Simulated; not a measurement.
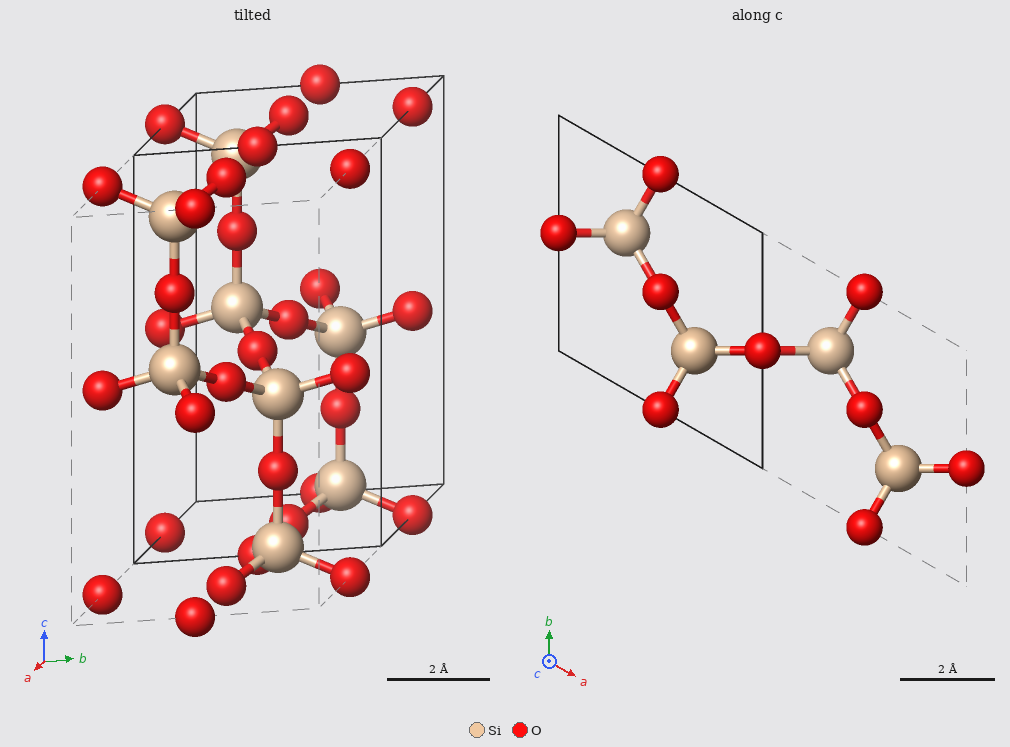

Crystal structure, ball-and-stick style, seen slightly off an axis and along the c axis. Shown are 2×1×1 repeats of the conventional unit cell, one of them outlined in solid lines. Cell: a = 5.052 Å, b = 5.052 Å, c = 8.270 Å, α = 90.00°, β = 90.00°, γ = 120.00°.

What does the picture show?

Formula: SiO$_{2}$. The space group is P6_3/mmc (No. 194); the lattice is primitive hexagonal. With Z = 4, the cell contains 4 Si, 8 O. The Si atoms are each bonded to four O in a tetrahedral arrangement at about 1.5 Å. Each O atom is coordinated by two Si in a linear arrangement at about 1.5 Å. The bonds build a three-dimensional framework.

The initial geometry was a structure as deposited in the Crystallography Open Database. The atoms were relaxed in a fixed cell with DFT PBE, scalar-relativistic, plane waves, PAW.

At this level of theory the cell isn't at rest (compressed, at 24 GPa), so its distances can differ from those at equilibrium, the more so the softer the solid.

Cost: the PBE relaxation behind this (12 atoms in its input) took 21 s (wall time) on 2 threads of Arm Neoverse V1. Launch command: `dft run input.yaml --threads 2 --pin off --max-ram 5120MiB --backend cpu --events-out ev --progress --plain --runs-dir out`. The host was shared, so the time is rough. The program was a development build.
